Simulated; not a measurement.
**Nudged elastic band of MgSi$_{32}$ (charge +2) (part 2 of 3)**

The same run, continued: MgSi$_{32}$ (defect cell, 33 atoms in the cell, total charge +2); DFT PBE, scalar-relativistic, plane waves, PAW, no spin polarisation; cutoff 420 eV, 2×2×2 k-mesh, Gaussian smearing of 0.02 eV. The structure derives from a Materials Project entry. It belongs to a series of runs on one base structure; here: climbing-image band for the jump of Mg by 3.18 A.

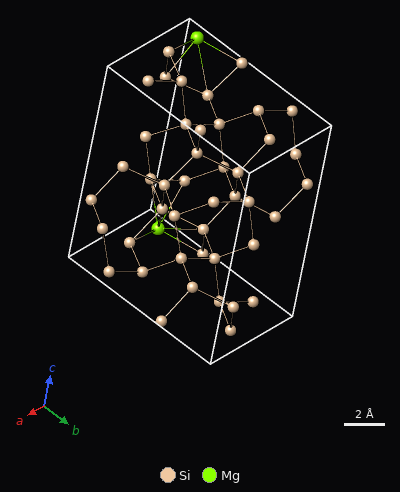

The structure as given in the input (ball-and-stick view of the cell of the calculation, seen slightly off an axis). An atom can appear more than once, as a periodic image.

Output, continued
```
  k-point 0: bands = ["-69.7665", "-36.5670", "-36.5102", "-36.5100", "-4.8647", "-4.8622", "-4.6937", "-4.6758", "-3.4209", "-3.4103", "-3.2885", "-3.2441", "-3.2305", "-3.2045", "-2.7555", "-2.6957", "-2.1471", "-2.1005", "-2.0746", "-2.0547", "-1.1733", "-1.0895", "-0.8143", "-0.7693", "-0.1151", "-0.1054", "0.0243", "0.0944", "0.2942", "0.3517", "0.4501", "0.4525", "1.5871", "1.8285", "2.4244", "2.4989", "2.6442", "2.7099", "2.7117", "2.7680", "2.8859", "2.9305", "2.9372", "3.0624", "3.2221", "3.2701", "3.3461", "3.4269", "3.5865", "3.7209", "3.9801", "3.9909", "4.0636", "4.0765", "4.1564", "4.1874", "4.2572", "4.2950", "4.6881", "4.8233", "5.0129", "5.0396", "5.1367", "5.1586", "5.1758", "5.1876", "5.3238", "5.3492", "6.9720", "7.0368", "7.2455", "7.2976", "7.4799", "7.6353", "8.0569", "8.2607", "8.3100", "8.3439", "8.6683", "8.6878", "8.8132", "8.8811", "8.8993", "8.9637", "8.9730", "9.0280", "9.0993", "9.1715", "9.5885", "9.6613", "9.6771", "9.7175", "9.8369", "9.9426", "10.0502", "10.1376", "10.1490", "10.2794", "10.2998", "10.3316", "10.3767"]
  k-point 1: bands = ["-69.7665", "-36.5670", "-36.5102", "-36.5100", "-5.3935", "-4.2219", "-4.1818", "-4.1701", "-4.1647", "-3.9370", "-3.4446", "-3.3631", "-3.2493", "-2.7852", "-2.7484", "-2.7417", "-2.7328", "-2.1244", "-2.1039", "-2.0614", "-1.1316", "-0.8050", "-0.7516", "-0.1449", "-0.0985", "-0.0851", "-0.0582", "0.0698", "0.3458", "0.6606", "0.7136", "1.6735", "1.6938", "1.7602", "1.7796", "2.0237", "2.1576", "2.3548", "2.3891", "2.4336", "2.4352", "2.6810", "2.8101", "2.9362", "3.1626", "3.2290", "3.2814", "3.3189", "3.3714", "3.4157", "3.6878", "4.1816", "4.3183", "4.3391", "4.3857", "4.4754", "4.4823", "4.5312", "4.5656", "4.7579", "4.8818", "4.8963", "4.9525", "4.9561", "5.1908", "5.1955", "6.1886", "6.1951", "7.0121", "7.5095", "7.6528", "7.8280", "7.8327", "7.9180", "7.9819", "8.3981", "8.4795", "8.5518", "8.6439", "8.6577", "8.7057", "8.8216", "8.8630", "8.9061", "8.9495", "8.9872", "9.0543", "9.2975", "9.4007", "9.4635", "9.5282", "9.7913", "9.8326", "9.8392", "9.8987", "9.9342", "10.1870", "10.2105", "10.2951", "10.3433", "10.4505"]
  k-point 2: bands = ["-69.7665", "-36.5670", "-36.5102", "-36.5100", "-5.2776", "-4.5777", "-4.4208", "-4.2601", "-3.9451", "-3.5744", "-3.4339", "-3.2682", "-3.1953", "-3.1209", "-3.0116", "-2.5841", "-2.4931", "-1.9650", "-1.8890", "-1.6313", "-1.1632", "-0.8979", "-0.8185", "-0.7048", "-0.5823", "-0.5063", "0.0679", "0.1904", "0.4483", "0.5621", "0.5983", "1.5140", "1.6658", "1.7655", "1.8511", "1.9827", "2.1793", "2.2139", "2.5047", "2.6115", "2.7792", "2.8445", "3.2040", "3.3476", "3.4330", "3.4843", "3.5150", "3.7216", "3.7718", "3.8373", "4.0425", "4.0870", "4.1215", "4.1681", "4.1800", "4.2089", "4.2476", "4.3180", "4.4233", "4.4367", "4.4518", "4.5641", "4.7321", "4.9485", "5.0513", "5.1291", "5.7242", "5.9567", "7.3589", "7.5697", "7.7388", "7.8968", "7.9385", "7.9630", "8.0246", "8.0262", "8.1614", "8.2264", "8.5442", "8.7043", "8.7316", "8.8980", "9.0053", "9.0955", "9.1067", "9.1600", "9.1743", "9.2415", "9.3044", "9.3412", "9.4915", "9.7181", "9.7431", "9.8041", "9.9126", "10.0100", "10.0990", "10.1375", "10.1860", "10.4066", "10.4557"]
  k-point 3: bands = ["-69.7665", "-36.5670", "-36.5102", "-36.5100", "-5.2776", "-4.5777", "-4.4208", "-4.2601", "-3.9451", "-3.5744", "-3.4339", "-3.2682", "-3.1953", "-3.1209", "-3.0116", "-2.5841", "-2.4931", "-1.9650", "-1.8890", "-1.6313", "-1.1632", "-0.8979", "-0.8185", "-0.7049", "-0.5823", "-0.5064", "0.0679", "0.1904", "0.4483", "0.5621", "0.5983", "1.5141", "1.6658", "1.7655", "1.8511", "1.9827", "2.1793", "2.2139", "2.5047", "2.6116", "2.7792", "2.8445", "3.2040", "3.3476", "3.4330", "3.4843", "3.5150", "3.7216", "3.7718", "3.8373", "4.0424", "4.0870", "4.1215", "4.1681", "4.1800", "4.2089", "4.2476", "4.3180", "4.4233", "4.4367", "4.4518", "4.5641", "4.7320", "4.9485", "5.0513", "5.1291", "5.7242", "5.9567", "7.3589", "7.5697", "7.7388", "7.8969", "7.9385", "7.9630", "8.0245", "8.0262", "8.1615", "8.2264", "8.5442", "8.7043", "8.7316", "8.8980", "9.0052", "9.0956", "9.1067", "9.1600", "9.1743", "9.2415", "9.3044", "9.3411", "9.4915", "9.7181", "9.7430", "9.8041", "9.9126", "10.0100", "10.0990", "10.1375", "10.1860", "10.4066", "10.4557"]
this run last wrote the band of iteration 4 to [file]
--- NEB band (7 images, 4 band iterations, 146 SCF iterations) ---
  forward barrier  = 1.491464 eV
  backward barrier = 1.491464 eV
  lagrangian_above_aufbau_ev (what the smearing adds, to first order; not taken off the barriers): saddle image -0.000000 eV, end points -0.000000 and -0.000000 eV
  climbing image's point = of an order that was not read
  energies are F+E_penalty+E_count in eV, relative to image 0
  image     s (Å)  Δ vs image 0  max|band force component| (eV/Å)
      0    0.0000      0.000000                                 —
      1    0.5638      0.318400                          5.482e-3
      2    1.1275      1.077114                          8.714e-3
  *   3    1.6912      1.491464                          9.878e-3
      4    2.2549      1.077114                          8.714e-3
      5    2.8186      0.318400                          5.482e-3
      6    3.3824      0.000000                                 —
  climbing-image geometry (image 3):
  cell:  # Å, volume = 654.0801 Å³
    - [-5.7769209609, 3.3353068718, 6.3650226989]
    - [5.7769209609, -3.3353068718, 6.3650226989]
    - [3.8512806405, 6.6706137437, -6.3650226989]
  atoms:
    - { symbol: Si, position: [0.24093957180409714, 0.07426524200712806, 0.2516429327350243] }
    - { symbol: Si, position: [0.7373679433562059, 0.5703946615962064, 0.24950802246376952] }
    - { symbol: Si, position: [0.11298675084153288, 0.4465517071128976, 0.5001733762417033] }
    - { symbol: Si, position: [0.6128115967034427, 0.9463787282318639, 0.4998201186073079] }
    - { symbol: Si, position: [0.4878620519943567, 0.3208903437733111, 0.7505005489062433] }
    - { symbol: Si, position: [0.9892979124567443, 0.8226248084469704, 0.7483607600207618] }
    - { symbol: Si, position: [0.8645650456763105, 0.1993308171907145, -4.734004548645476e-6] }
    - { symbol: Si, position: [0.36164880340863886, 0.6932003385371044, 0.9999986084125169] }
    - { symbol: Si, position: [0.3275529214630529, 0.5084511899142083, 0.271320523894343] }
    - { symbol: Si, position: [0.8268633415865694, 0.9904373167893915, 0.24931647584554945] }
    - { symbol: Si, position: [0.19825817087936223, 0.8592942016344871, 0.48637859417189194] }
    - { symbol: Si, position: [0.7118844515434642, 0.37292185084371204, 0.5136373005348608] }
    - { symbol: Si, position: [0.5775358139986243, 0.7411099913000406, 0.7506643075135374] }
    - { symbol: Si, position: [0.05623044543962244, 0.23711649311616598, 0.7286634044040309] }
    - { symbol: Si, position: [0.9431482648446008, 0.6300432686500423, 1.0000092201671604] }
    - { symbol: Si, position: [0.46360324911205436, 0.09976357723336698, 1.79291024238748e-5] }
    - { symbol: Si, position: [0.4437695521010295, 0.2628835076182685, 0.27133659585956316] }
    - { symbol: Si, position: [0.9224641849036909, 0.7588900074241028, 0.24933569166108763] }
    - { symbol: Si, position: [0.301741827358719, 0.6407057963983123, 0.513621404042532] }
    - { symbol: Si, position: [0.7881155475594328, 0.12707814643874832, 0.4863626969690059] }
    - { symbol: Si, position: [0.6731366592611544, 0.5095626815857486, 0.7506835236490238] }
    - { symbol: Si, position: [0.1724470775782102, -0.008451189282761562, 0.7286794777310721] }
    - { symbol: Si, position: [0.0363967534204947, 0.4002364270550879, -1.792272605688483e-5] }
    - { symbol: Si, position: [0.5568517361338186, 0.8699567320069499, 0.9999907824268146] }
    - { symbol: Si, position: [0.5107020872989925, 0.6773751890376382, 0.25163923885489825] }
    - { symbol: Si, position: [0.012137949457748959, 0.1791096557094803, 0.24949945075676616] }
    - { symbol: Si, position: [0.38701324922003794, 0.053448291623983984, 0.49982662157175634] }
    - { symbol: Si, position: [0.8871884031385148, 0.5536212701469075, 0.5001798785090174] }
    - { symbol: Si, position: [0.7626320561367956, 0.9296053389135464, 0.7504919755191769] }
    - { symbol: Si, position: [0.2590604275517405, 0.4257347580472002, 0.7483570656068993] }
    - { symbol: Si, position: [0.1383511964738344, 0.8067996609538609, 1.0000013925733973] }
    - { symbol: Si, position: [0.6354349554147046, 0.3006691858771401, 4.736400915000827e-6] }
    - { symbol: Mg, position: [0.2500000018823984, 0.2500000040681736, 1.577553110224756e-9] }
```

The last band as extended XYZ (Å, eV, eV/Å)
```
33
Lattice="-5.7769 3.3353 6.3650 5.7769 -3.3353 6.3650 3.8513 6.6706 -6.3650" Properties=species:S:1:pos:R:3:forces:R:3 image=0 energy=-22281.52489
Si   -0.0024    2.3195    0.3647    0.0007   0.0003   0.0043
Si    0.0180    2.2127    6.7690    0.0053  -0.0029   0.0088
Si    3.8324    2.2400    0.4066   -0.0010   0.0036  -0.0049
Si    3.8270    2.2326    6.7714   -0.0033  -0.0112   0.0023
Si    1.9436    5.5487    0.4041    0.0041  -0.0024   0.0110
Si    1.8413    5.5159    6.7297    0.0104  -0.0016   0.0069
Si   -3.7658    2.1747    6.7258   -0.0082   0.0007   0.0012
Si    5.7647    5.5646    0.4044    0.0075   0.0026   0.0113
Si    1.9299    1.1166    3.5845    0.0100   0.0002   0.0013
Si    1.9271    1.1030    9.9519   -0.0070   0.0063  -0.0009
Si    5.7053    1.0789    3.5928   -0.0177  -0.0112   0.0049
Si   -0.0073    4.5274    3.5933    0.0002   0.0159   0.0033
Si    3.8581    4.4498    3.5875    0.0003   0.0017   0.0042
Si    3.8491    4.4414   -2.7813    0.0009   0.0011   0.0059
Si    1.9981    7.7404    3.6102    0.0103   0.0045   0.0104
Si   -1.9395    1.1224    3.5646   -0.0121  -0.0052   0.0086
Si   -0.0024    2.3199    2.8165    0.0007  -0.0026  -0.0071
Si    0.0181    2.2128    9.1418    0.0046  -0.0014  -0.0082
Si    3.8323    2.2400    2.7737   -0.0003   0.0017   0.0070
Si   -1.9498    5.5680    2.7739   -0.0024  -0.0107  -0.0003
Si    1.9439    5.5490    2.7769    0.0027  -0.0030  -0.0103
Si    1.8413    5.5159   -3.5483    0.0115   0.0002  -0.0101
Si    2.0111   -1.1607    2.8203   -0.0100   0.0029  -0.0050
Si    5.7648    5.5646    2.7761    0.0077   0.0020  -0.0095
Si    1.9269    1.1029    5.9586   -0.0062   0.0075   0.0002
Si    1.9302    1.1167   -0.4042    0.0068  -0.0020   0.0020
Si   -0.0075    4.5271   -0.4122    0.0003   0.0147  -0.0053
Si   -0.0715    4.4141    5.9532   -0.0159  -0.0103  -0.0052
Si    3.8491    4.4412    5.9618    0.0017   0.0046  -0.0026
Si    3.8580    4.4499   -0.4068    0.0006  -0.0002  -0.0058
Si    7.6885    4.4575   -0.3836   -0.0099  -0.0057  -0.0076
Si   -1.8531    1.0693    5.9359    0.0063   0.0079  -0.0112
Mg    0.0038   -0.0004    1.5905    0.0013  -0.0078   0.0004
33
Lattice="-5.7769 3.3353 6.3650 5.7769 -3.3353 6.3650 3.8513 6.6706 -6.3650" Properties=species:S:1:pos:R:3:forces:R:3 image=1 energy=-22281.20649
Si    0.0060    2.2610    0.4025   -0.0016   0.0481   0.0249
Si    0.0025    2.2190    6.7341    0.0108  -0.0043   0.0428
Si    3.8437    2.2340    0.3836   -0.0104   0.0111   0.0456
Si    3.8386    2.2252    6.7486   -0.0148   0.0035   0.0455
Si    1.9311    5.5595    0.3690    0.0090  -0.0073   0.0428
Si    1.8965    5.5354    6.7675   -0.0424  -0.0227   0.0249
Si   -3.8202    2.2058    6.7614    0.0438  -0.0252   0.0180
Si    5.7672    5.5647    0.3636    0.0032  -0.0018   0.0560
Si    1.9801    1.1453    3.5935   -0.1263  -0.0716   0.0132
Si    1.9188    1.1063    9.9547    0.0157  -0.0123   0.0111
Si    5.6718    1.0423    3.6167    0.0006   0.0141   0.0089
Si    0.0079    4.5734    3.6166   -0.0120  -0.0076   0.0090
Si    3.8528    4.4560    3.5897    0.0187  -0.0073   0.0112
Si    3.8496    4.3835   -2.7715   -0.0011   0.1451   0.0131
Si    2.0470    7.7127    3.6286   -0.0131   0.0074   0.0123
Si   -2.0011    1.1558    3.5836    0.1204  -0.0697   0.0078
Si   -0.0053    2.3813    2.8380   -0.0052  -0.0781   0.0910
Si    0.0243    2.2075    9.1075    0.0057  -0.0034   0.0369
Si    3.8635    2.2606    2.7464   -0.0767  -0.0396   0.0599
Si   -1.9515    5.5300    2.7464   -0.0040   0.0864   0.0599
Si    1.9520    5.5464    2.7425    0.0057  -0.0034   0.0370
Si    1.7866    5.4851   -3.5271    0.0651   0.0435   0.0910
Si    2.0691   -1.1945    2.8379   -0.0688   0.0401   0.0835
Si    5.7269    5.5879    2.7344    0.0721  -0.0415   0.0625
Si    1.9272    1.1135    5.9527   -0.0049  -0.0131   0.0266
Si    1.9270    1.1104   -0.3924    0.0034   0.0022   0.0117
Si   -0.0089    4.4700   -0.3911   -0.0057   0.0379   0.0114
Si   -0.0240    4.4439    5.9739   -0.0356  -0.0141   0.0114
Si    3.8534    4.4469    5.9726   -0.0003  -0.0040   0.0117
Si    3.8507    4.4452   -0.4123    0.0089   0.0107   0.0266
Si    7.7088    4.4438   -0.3638   -0.0061   0.0035   0.0149
Si   -1.9110    1.1037    5.9482    0.0407  -0.0235   0.0171
Mg    0.0013   -0.0004    2.0868    0.0052  -0.0031  -1.0401
33
Lattice="-5.7769 3.3353 6.3650 5.7769 -3.3353 6.3650 3.8513 6.6706 -6.3650" Properties=species:S:1:pos:R:3:forces:R:3 image=2 energy=-22280.44778
Si    0.0070    2.2381    0.4070    0.0019   0.0108   0.0415
Si   -0.0023    2.2203    6.7290    0.0037  -0.0023   0.0233
Si    3.8498    2.2279    0.3767   -0.0047   0.0067   0.0345
Si    3.8469    2.2228    6.7418   -0.0081   0.0008   0.0344
Si    1.9274    5.5627    0.3640    0.0039  -0.0021   0.0234
Si    1.9167    5.5457    6.7720   -0.0085  -0.0071   0.0415
Si   -3.8404    2.2174    6.7711    0.0085  -0.0048   0.0375
Si    5.7661    5.5652    0.3499    0.0000   0.0000   0.0360
Si    2.0428    1.1804    3.6030   -0.1104  -0.0601   0.0599
Si    1.9111    1.1123    9.9664    0.0137  -0.0137   0.0076
Si    5.6721    1.0340    3.6301   -0.0424  -0.0146   0.0317
Si    0.0152    4.5770    3.6301   -0.0087   0.0439   0.0317
Si    3.8436    4.4595    3.6014    0.0189  -0.0048   0.0076
Si    3.8504    4.3114   -2.7620   -0.0031   0.1258   0.0598
Si    2.0554    7.7077    3.6416    0.0331  -0.0192   0.0267
Si   -2.0597    1.1895    3.5938    0.0962  -0.0559   0.0546
Si   -0.0023    2.4196    2.8059   -0.0024   0.0179   0.1107
Si    0.0210    2.2076    9.1052    0.0130  -0.0082   0.0157
Si    3.9028    2.2806    2.7326   -0.0788  -0.0363   0.0452
Si   -1.9492    5.4859    2.7326   -0.0079   0.0865   0.0452
Si    1.9501    5.5490    2.7402    0.0135  -0.0073   0.0158
Si    1.7548    5.4631   -3.5592   -0.0167  -0.0069   0.1108
Si    2.1041   -1.2148    2.8103    0.0128  -0.0070   0.1046
Si    5.6889    5.6097    2.7192    0.0647  -0.0373   0.0466
Si    1.9306    1.1198    5.9571   -0.0002  -0.0076   0.0367
Si    1.9264    1.1084   -0.3819    0.0058   0.0003   0.0114
Si   -0.0053    4.4516   -0.3817   -0.0064   0.0155   0.0253
Si   -0.0064    4.4496    5.9832   -0.0165  -0.0023   0.0254
Si    3.8547    4.4482    5.9831    0.0026  -0.0052   0.0115
Si    3.8469    4.4389   -0.4080    0.0065   0.0040   0.0366
Si    7.7117    4.4420   -0.3548   -0.0038   0.0022   0.0261
Si   -1.9301    1.1145    5.9558    0.0128  -0.0074   0.0342
Mg    0.0006   -0.0002    2.6273    0.0071  -0.0042  -1.2534
```

Cost: a run of the PBE path search behind this (33 atoms in its input) needed 5 min on 4 threads of Arm Neoverse V1, with a peak memory of 2.9 GiB. Command: `dft run input.yaml --threads 4 --pin off --max-ram 8192MiB --backend cpu --events-out ev --progress --plain --runs-dir out`. The host was shared with other jobs. The program was a development build.
